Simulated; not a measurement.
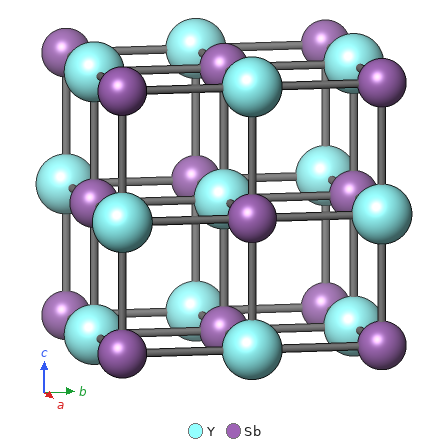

System: YSb, space group Fm-3m (No. 225). The picture shows the conventional cell.

Structure:
```cif
data_structure
_symmetry_space_group_name_H-M 'P 1'
_symmetry_Int_Tables_number 1
_cell_length_a 4.3922
_cell_length_b 4.3922
_cell_length_c 4.3922
_cell_angle_alpha 60.000
_cell_angle_beta 60.000
_cell_angle_gamma 60.000
_cell_volume 59.92
loop_
_atom_site_label
_atom_site_type_symbol
_atom_site_fract_x
_atom_site_fract_y
_atom_site_fract_z
_atom_site_occupancy
Y1 Y 0.50000 0.50000 0.50000 1
Sb1 Sb 0.00000 0.00000 0.00000 1
```

One of the inputs:
```
crystal:
  lattice:
    - [0.0, 3.1057886241, 3.1057886241]
    - [3.1057886241, 0.0, 3.1057886241]
    - [3.1057886241, 3.1057886241, 0.0]
  atoms:
    - { symbol: "Y", position: [0.5, 0.5, 0.5] }
    - { symbol: Sb, position: [0.0, 0.0, 0.0] }
kpoints:
  mp_grid: { grid: [10, 10, 10] }
  band_path:
    path:
      - [0.0, 0.0, 0.0]
      - [0.5, 0.0, 0.5]
      - [0.625, 0.25, 0.625]
      - [0.375, 0.375, 0.75]
      - [0.0, 0.0, 0.0]
      - [0.5, 0.5, 0.5]
      - [0.5, 0.25, 0.75]
      - [0.5, 0.0, 0.5]
    npoints: 8
scf:
  occupations: { method: fermi_dirac, width: 0.05 }
hamiltonian:
  xc: pbe
  pseudopotentials: { kind: all_electron, lapw: { basis_error: 0.00025 } }
output:
  forces: true
  stress: true
  eigenvalues: true
  populations: true
  dos: { projected: true, de: 0.2, e_range: [-14, 8] }
```

Method: periodic Kohn-Sham DFT of a crystal at fixed atoms, scaled to the stated factor times the given cell; pressure positive in compression, energy less spherical unpolarised free atoms. Level: PBE.

- method: all-electron LAPW
- relativity: scalar
- k mesh: 10×10×10
- occupations: Fermi–Dirac
- smearing width: 0.05 eV
- basis error target: 0.25 (meV/atom)
- nucleus: Gaussian

V(given) is 29.96 Å³/atom.

Predict the energy less free atoms and pressure against V/V(given). The V/V(given) takes the values 0.941, 0.970, 1.000, 1.030, 1.060.

A third-order Birch–Murnaghan fit gives V0 = 29.86 Å³/atom, B0 = 59.7 GPa and B′ = 3.9. The energy less free atoms is −5.5185 eV/atom at V/V(given) 0.941 and −5.5175 eV/atom at 1.060; the lowest computed point is at V/V(given) 1.000 (−5.5378 eV/atom). The pressure falls from 3.892 GPa at V/V(given) 0.941 to −3.260 GPa at 1.060, and changes sign near 0.997.

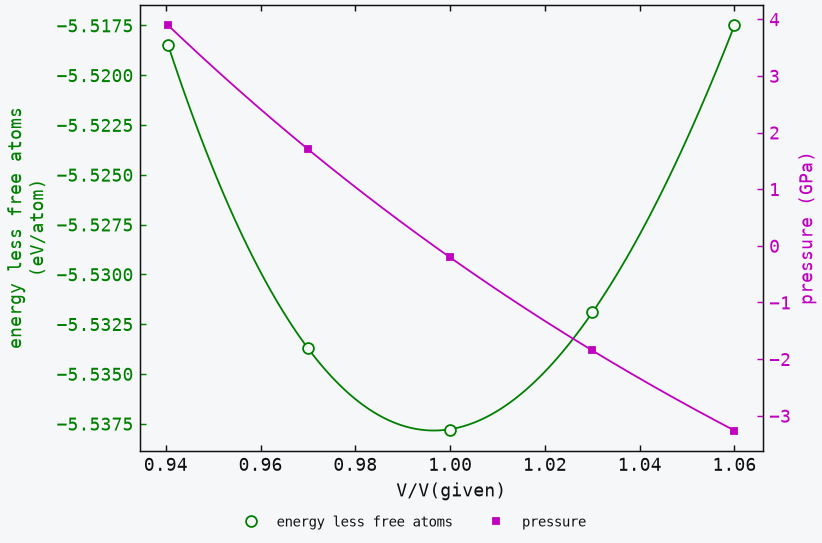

Limits of the calculation: no spin-orbit coupling on heavy atoms.

Cost: 5 timed runs behind this (inputs of 2 atoms) took 15 to 23 s of wall time each (median 18 s), on one thread (processor not recorded). The program was a development build.
